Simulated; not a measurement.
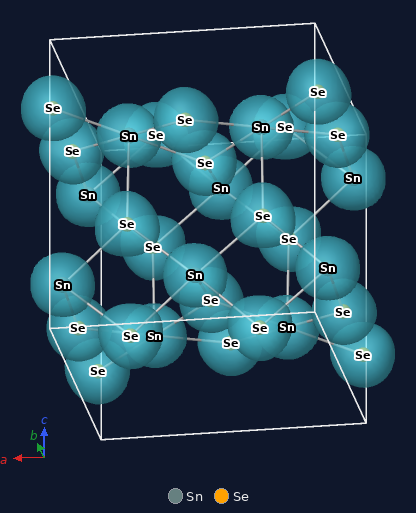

The picture shows: SnSe2. Isosurface of the valence electron density at 0.6 e/Å³ (cyan), seen at an oblique angle. Sticks mark near contacts.

Space group Imma.

Theory: DFT r2SCAN, scalar-relativistic, plane waves, PAW.

Input file:

```
crystal:
  lattice:
    - [-3.9609758054, 4.595991653, 4.5959899205]
    - [3.9609758054, -4.595991653, 4.5959899205]
    - [3.9609758054, 4.595991653, -4.5959899205]
  atoms:
    - { symbol: Sn, position: [0.9999371494, 0.2499371494, 0.75] }
    - { symbol: Sn, position: [6.28506e-05, 0.7500628506, 0.25] }
    - { symbol: Sn, position: [0.5, 0.5, 0.5] }
    - { symbol: Sn, position: [0.5, 0.0, 0.0] }
    - { symbol: Se, position: [0.1934268685, 0.1934757412, 0.5000488727] }
    - { symbol: Se, position: [0.693523803, 0.7500971408, 0.9434266622] }
    - { symbol: Se, position: [0.1934268685, 0.6933779958, 0.9999511273] }
    - { symbol: Se, position: [0.3066704785, 0.7500971408, 0.5565733378] }
    - { symbol: Se, position: [0.6933295215, 0.2499028592, 0.4434266622] }
    - { symbol: Se, position: [0.306476197, 0.2499028592, 0.0565733378] }
    - { symbol: Se, position: [0.8065731315, 0.3066220042, 4.88727e-05] }
    - { symbol: Se, position: [0.8065731315, 0.8065242588, 0.4999511273] }
basis:
  ecutwfc: 500
kpoints:
  mp_grid: { grid: [6, 6, 6] }
hamiltonian:
  xc: r2scan
scf:
  occupations: { method: gaussian, width: 0.1 }
output:
  forces: true
  stress: true
  eigenvalues: true
  write_density: true
  write_potential: true
  elf: true
  volumetric_format: npy
relax:
  adjacent_minimum: "off"
  f_tol: 0.01
  max_steps: 60
  cell: { stress_tol: 0.1 }
```

Launched as:

```sh
dft run input.yaml --threads 2 --pin off --max-ram 5120MiB --backend cpu --events-out ev --progress --plain --runs-dir out
```

Below, planes, directions and counts refer to the conventional cell (a = 7.96 Å, b = 9.07 Å, c = 9.19 Å, α = 90.00°, β = 90.00°, γ = 90.00°).

The fields are those of the run's last geometry, not of the input's.

What does this surface tell about the bonding?

Answer. At this value the density breaks into separate islands; it holds about 75 % of the electrons treated as valence (semicore included). It bridges none of the near contacts. It is pinched off along the sampled Sn–Se (2.64 Å), Sn–Se (2.69 Å) and Sn–Se (2.79 Å) contacts. On the grid the lowest density along these lines, outside the cores, is 0.42 e/Å³ (Sn–Se, 2.64 Å), 0.39 e/Å³ (Sn–Se, 2.69 Å) and 0.31 e/Å³ (Sn–Se, 2.79 Å).

The r2SCAN cell relaxation behind this (12 atoms in its input) took 22 min on 2 threads of Intel Xeon Platinum 8375C (Ice Lake), with a peak memory of 2.8 GiB. The host was shared, and the program was a development build.
